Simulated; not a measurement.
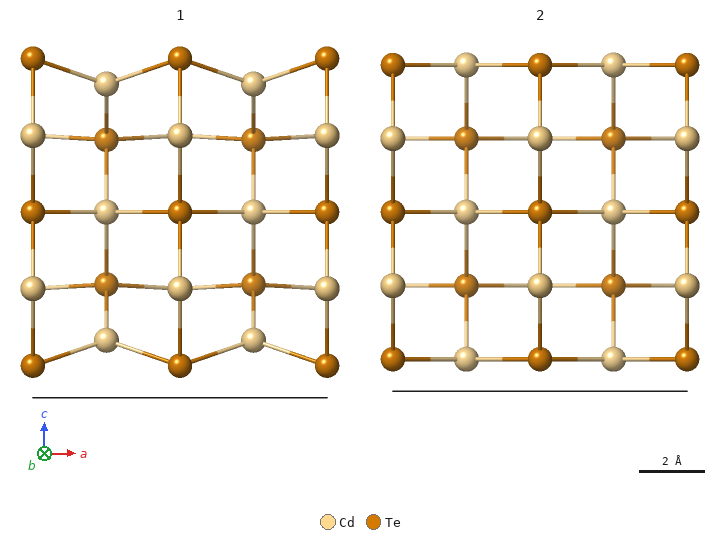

Two geometries of a slab of composition CdTe (cut from the F-43m phase), drawn at one scale. One is the start of a relaxation, the other its converged end. Style: ball-and-stick. Shown: the 2 × 1 repeat of the cell, outlined in the plane, without the vacuum, along the b axis.

Computed with an electronic-structure code, DFT PBEsol, scalar-relativistic, plane waves, PAW. Set-up: plane-wave cutoff 420 eV; k-point mesh 6 × 4 × 1; occupations gaussian; smearing width 0.05 eV; no spin polarisation; dipole correction; atoms relaxed in a fixed cell; force threshold 0.02 eV/Å; at most 60 steps.

> Which geometry has the lower energy?

Structure 1 is the relaxed one. Case: (1 1 0) slab, atoms relaxed. The slab is the (1 1 0) face of CdTe. Over 4 accepted moves (5 points after the start) the energy falls by 0.906 eV per cell of the calculation. The largest force component goes from 0.75 to 0.016 eV/Å. 1 step only repeated the SCF at the same geometry. The largest moves relative to the structure's centre, 0.69 Å, are those of Cd atoms. By element the largest moves are Cd 0.69 Å, Te 0.21 Å. The cell stays as it was. Some distances before and after: Cd–Te 2.810 → 2.755 Å, Cd–Te 2.810 → 2.842 Å, Cd–Te 2.810 → 2.786 Å, Cd–Te 2.810 → 2.820 Å. Among the angles between lasting bonds that change: Cd–Te–Cd 109.5° → 89.5°, Cd–Te–Cd 109.5° → 92.8°, Te–Cd–Te 109.5° → 123.3°. The run took about 8 core-minutes on a shared host.
